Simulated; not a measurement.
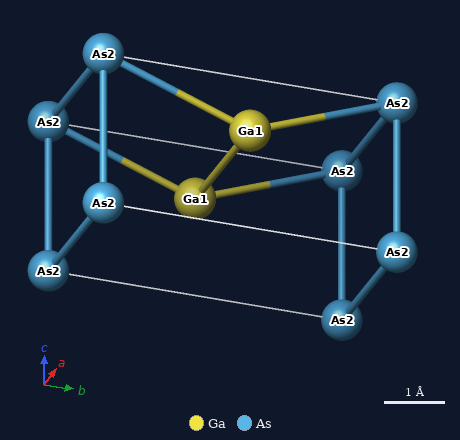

The starting point is a symmetric starting cell of GaAs. A ball-and-stick model of the cell of the calculation, seen from a free direction.

Method: DFT PBEsol, scalar-relativistic, plane waves, PAW. Settings: plane-wave cutoff 420 eV; k-point mesh 16 × 8 × 14; occupations gaussian; smearing width 0.1 eV; no spin polarisation.

The variant: The cell is strained by +4.3 % along b, +3.5 % along a, +2.4 % along c (volume +10.7 %) and atoms are displaced by 0.06 Å relative to the cell: As2 0.06 Å along +c, Ga1 0.06 Å along −c. No relaxation follows. The starting cell wasn't computed here and needn't be at equilibrium, so the pressure needn't be due to the change alone.

The input:
```yaml
crystal:
  lattice:
    - [2.7699742352, 0.0, 0.0]
    - [0.0, 5.4980679556, 0.0]
    - [0.0, 0.0, 2.891043903]
  atoms:
    - { symbol: Ga, position: [0.0, 0.5, 0.6281262367] }
    - { symbol: As, position: [0.0, 0.0, 0.0218737633] }
basis:
  ecutwfc: 420
kpoints:
  mp_grid: { grid: [16, 8, 14] }
hamiltonian:
  xc: pbesol
scf:
  occupations: { method: gaussian, width: 0.1 }
output:
  forces: true
  stress: true
  eigenvalues: true
```

Launched with:
```bash
dft run input.yaml --threads 1 --pin off --max-ram 1331MiB --backend cpu --events-out ev --progress --plain --runs-dir out
```

**What does the calculation give for the changed structure?**

Some distances before and after: As–Ga 2.815 → 2.975 Å, Ga–Ga 2.675 → 2.770 Å, As–As 2.675 → 2.770 Å, As–As 2.822 → 2.891 Å. The space group stays Pmm2 (No. 25). The pressure is −8.0 GPa (not all of it need come from the change, since the unchanged cell can be under pressure at this level too). The largest forces, 0.072 eV/Å, act on Ga1 and As2; on Ga1 it points along +c. The forces point straight back along the displacements (cosine −1.00).

The changed structure in the same view:

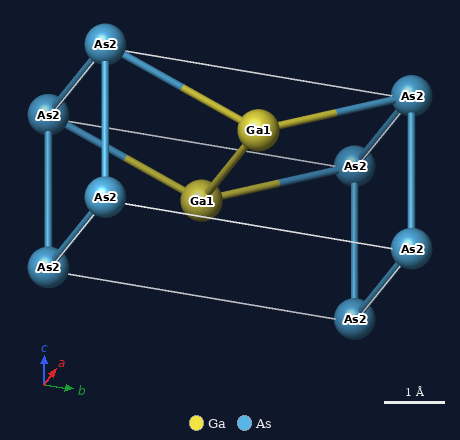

Timing: the PBEsol single point behind this (2 atoms in its input) took 29 s of wall time on one thread (processor not recorded). The program was a development build.
